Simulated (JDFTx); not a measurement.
# Energy of MnS along an even scaling of the cell

System: MnS (Fm-3m, 2 atoms in the cell).
Method: Kohn-Sham DFT of a periodic cell, PBEsol, PseudoDojo-SR-PBEsol-0.4.1-standard, spin-polarised (JDFTx 1.7.0 (patched build)).

The 7 runs differ only in the geometry, by an even scaling of the cell at fixed fractional positions. The structure derives from an entry of the Crystallography Open Database.

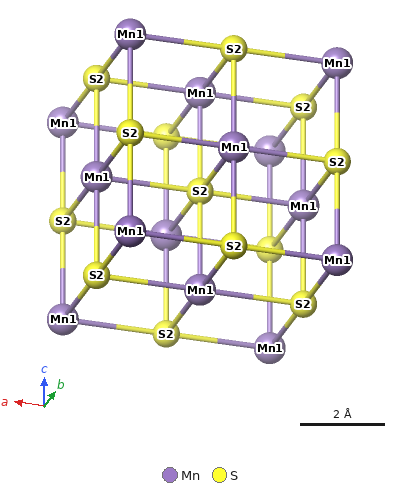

Figure 1. The structure of run 4 (ball-and-stick view of the cell 4 times as large as that of the calculation, set on its symmetry axes, seen at an oblique angle; atoms are numbered from 1 in the order of the input).

**Input of run 4**
```
lattice \
    0.0000000000     2.6045000000     2.6045000000 \
    2.6045000000     0.0000000000     2.6045000000 \
    2.6045000000     2.6045000000     0.0000000000
latt-scale 1.889726124626 1.889726124626 1.889726124626
coords-type Lattice
ion Mn     0.0000000000     0.0000000000     0.0000000000 1
ion S      0.5000000000     0.5000000000     0.5000000000 1

ion-species pseudo/Mn.upf
ion-species pseudo/S.upf
elec-cutoff 48 384
elec-ex-corr gga-PBEsol
kpoint-folding 7 7 7
elec-smearing Fermi 0.0018374661
elec-n-bands 19
spintype z-spin
initial-magnetic-moments Mn 4
elec-initial-magnetization 4 no
electronic-SCF nIterations 100 energyDiffThreshold 1e-09
electronic-minimize nIterations 30 energyDiffThreshold 1e-7
forces-output-coords Cartesian

dump-name run.$VAR
dump End Ecomponents EigStats BandEigs Kpoints Forces Stress
```

Command:
```bash
jdftx -c 1 -i MnS.in -o MnS.out
```

Run 6 differs from it as follows:
```diff
-    0.0000000000     2.6045000000     2.6045000000 \
-    2.6045000000     0.0000000000     2.6045000000 \
-    2.6045000000     2.6045000000     0.0000000000
+    0.0000000000     2.6387736672     2.6387736672 \
+    2.6387736672     0.0000000000     2.6387736672 \
+    2.6387736672     2.6387736672     0.0000000000
```

**Results, with one run withheld**

| run | volume per atom (Å³) | free energy per atom, from the lowest run given (meV) | pressure (GPa) |
| --- | --- | --- | --- |
| 1 | 16.607 | 0.00 | −3.75 |
| 2 | 16.961 | 9.63 | −4.99 |
| 3 | 17.314 | 21.82 | −6.06 |
| 4 | 17.667 | 36.21 | −7.03 |
| 5 | 18.021 | 52.78 | −8.02 |
| 6 | 18.374 | ? | ? |
| 7 | 18.727 | 91.59 | −9.48 |

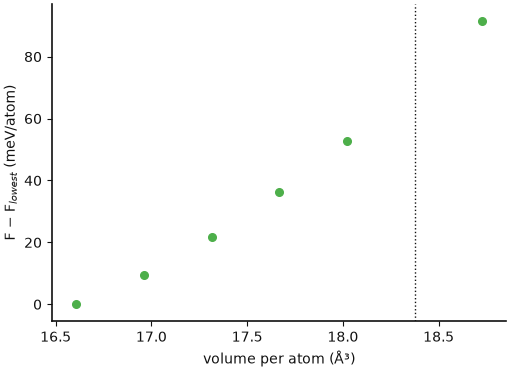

Figure 2. Free energy per atom of the runs given; the dotted line marks run 6.

Fit the runs given and predict run 6.

A cubic polynomial in V^(−2/3) (the Birch–Murnaghan form), fitted to the 6 runs given, misses them by at most 0.03 meV per atom. With x = V^(−2/3) − 0.14821 Å⁻², it reads F = 30.187 − 7359.7 x + 3.3782e+05 x² − 1.4803e+06 x³ (meV per atom). At run 6 it gives 71.29 meV per atom, and the run itself gives 71.38. The slope of the fit gives a pressure −dF/dV of −8.81 GPa there, and the run prints −8.85 GPa. The fit has no minimum inside this range.

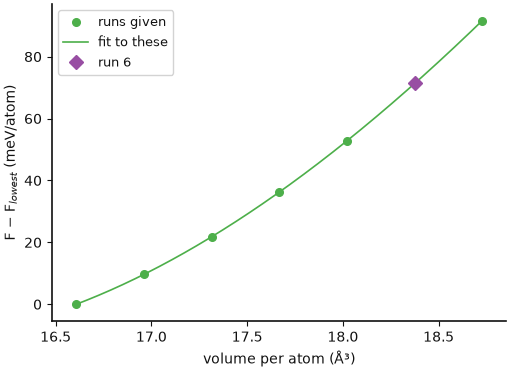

Figure 3. The fit and the withheld run.

**Some lines of the output (run 6)**
```
[...]
unit cell volume = 247.989
     Etot =     -114.1355952474637121
        F =     -114.1357883281376218
	HOMO-LUMO gap: +0.007180
	Optical gap  : +0.036579 at state 30 ( [ +0.000000 +0.285714 +0.285714 ] spin -1 )
```

Timing: 7 timed runs behind this (PBEsol equation of state; inputs of 2 atoms) took 4.1 to 4.8 min of wall time each (median 4.3 min), on one thread of Arm Neoverse V1. The hosts were shared with other jobs, which can slow a run.
